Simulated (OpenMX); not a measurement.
**A series of single points on AlNi**

System: AlNi (2 atoms in the cell).
Method: Kohn-Sham DFT of a periodic cell, PBE, OpenMX 2013 PBE set, spin-polarised (OpenMX 3.8.5).

The 7 runs differ only in the geometry, by an even scaling of the cell at fixed fractional positions. The structure derives from an entry of the Crystallography Open Database.

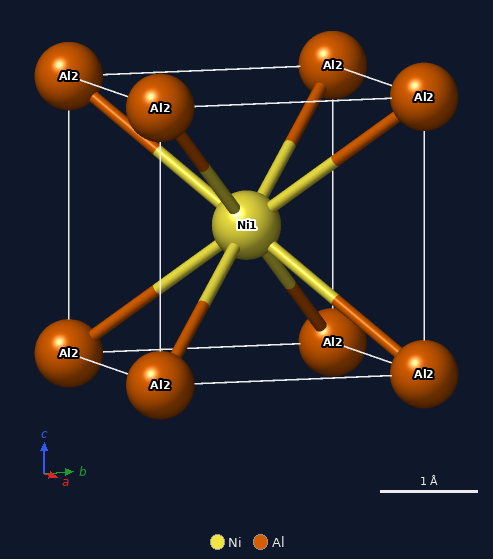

Figure 1. The structure of run 4 (ball-and-stick view of the cell of the calculation, seen slightly off an axis; atoms are numbered from 1 in the order of the input). An atom can appear more than once, as a periodic image.

## Input of run 4
```
System.CurrrentDirectory             ./
System.Name                          AlNi
DATA.PATH                            ./DFT_DATA13
level.of.stdout                      1
level.of.fileout                     0
Species.Number                       2
<Definition.of.Atomic.Species
  Ni  Ni6.0H-s2p2d1          Ni_PBE13H
  Al  Al7.0-s2p1d1           Al_PBE13
Definition.of.Atomic.Species>

Atoms.Number                         2
Atoms.SpeciesAndCoordinates.Unit     FRAC
<Atoms.SpeciesAndCoordinates
    1  Ni    0.5000000000    0.5000000000    0.5000000000   9.500  8.500
    2  Al    0.0000000000    0.0000000000    0.0000000000   1.500  1.500
Atoms.SpeciesAndCoordinates>

Atoms.UnitVectors.Unit               Ang
<Atoms.UnitVectors
     2.8810000000    0.0000000000    0.0000000000
     0.0000000000    2.8810000000    0.0000000000
     0.0000000000    0.0000000000    2.8810000000
Atoms.UnitVectors>

scf.XcType                           GGA-PBE
scf.SpinPolarization                 on
scf.ElectronicTemperature            580.226
scf.energycutoff                     500.0
scf.maxIter                          160
scf.EigenvalueSolver                 band
scf.Kgrid                            9 9 9
scf.Mixing.Type                      rmm-diisk
scf.Init.Mixing.Weight               0.01
scf.Min.Mixing.Weight                0.001
scf.Max.Mixing.Weight                0.2
scf.Mixing.History                   40
scf.Mixing.StartPulay                15
scf.criterion                        1.0e-8
scf.stress.tensor                    on
MD.Type                              nomd
Band.dispersion                      on
Band.Nkpath                          6
<Band.kpath
    8   0.000000  0.000000  0.000000    0.000000  0.500000  0.000000  G X
    8   0.000000  0.500000  0.000000    0.500000  0.500000  0.000000  X M
   11   0.500000  0.500000  0.000000    0.000000  0.000000  0.000000  M G
   14   0.000000  0.000000  0.000000    0.500000  0.500000  0.500000  G R
   11   0.500000  0.500000  0.500000    0.000000  0.500000  0.000000  R X
    8   0.500000  0.500000  0.000000    0.500000  0.500000  0.500000  M R
Band.kpath>
```

Command:
```bash
openmx AlNi.dat -nt 1 > AlNi.std
```

Run 3 has the same physical settings and fractional positions; its lattice vectors (Å) are:
```
   2.861664    0.000000    0.000000
   0.000000    2.861664    0.000000
   0.000000    0.000000    2.861664
```

## Results, with one run withheld

| run | volume per atom (Å³) | free energy per atom, from the lowest run given (meV) |
| --- | --- | --- |
| 1 | 11.239 | 70.05 |
| 2 | 11.478 | 44.01 |
| 3 | 11.717 | ? |
| 4 | 11.956 | 11.11 |
| 5 | 12.196 | 3.08 |
| 6 | 12.435 | 0.00 |
| 7 | 12.674 | 1.26 |

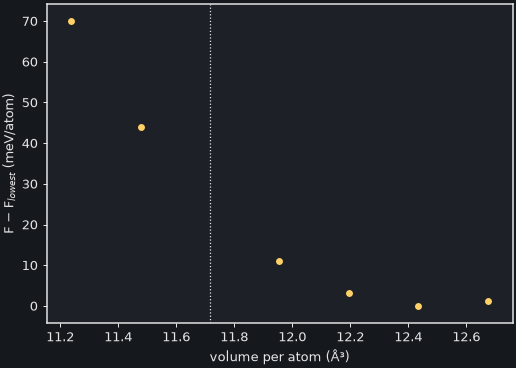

Figure 2. Free energy per atom of the runs given; the dotted line marks run 3.

What should run 3 give?

A cubic polynomial in V^(−2/3) (the Birch–Murnaghan form), fitted to the 6 runs given, misses them by at most 0.03 meV per atom. With x = V^(−2/3) − 0.19102 Å⁻², it reads F = 10.178 + 3991.5 x + 3.886e+05 x² + 2.6833e+05 x³ (meV per atom). At run 3 it gives 24.56 meV per atom, and the run itself gives 24.68. The fit has its minimum at 12.481 Å³ per atom, where V d²F/dV² gives 152 GPa: the bulk modulus at this level, since symmetry fixes the shape and the positions.

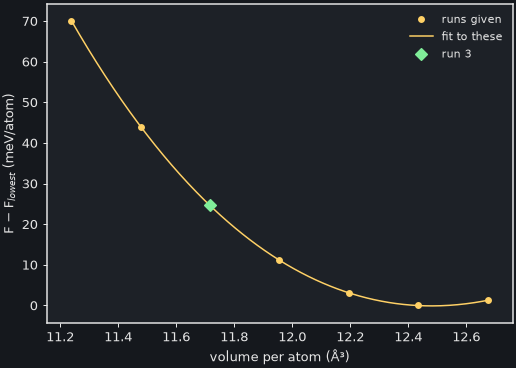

Figure 3. The fit and the withheld run.

## Some lines of the output (run 3)
```
[...]
  Cell_Volume =    158.143868348529 (Bohr^3)
        Total energy (Hartree) at MD = 1
   kloop=0
   kloop=1
   kloop=364
```

Notes: With a small basis of atomic orbitals these values can differ much from converged plane-wave results.

Wall times with 2 atoms in the input: PBE single point (6 runs), 1.9 to 2.2 min each; PBE band structure, 2.1 min. They ran on one thread of Arm Neoverse V2. The times give a sense of scale, and aren't a controlled comparison. The hosts were shared, so the times are rough.
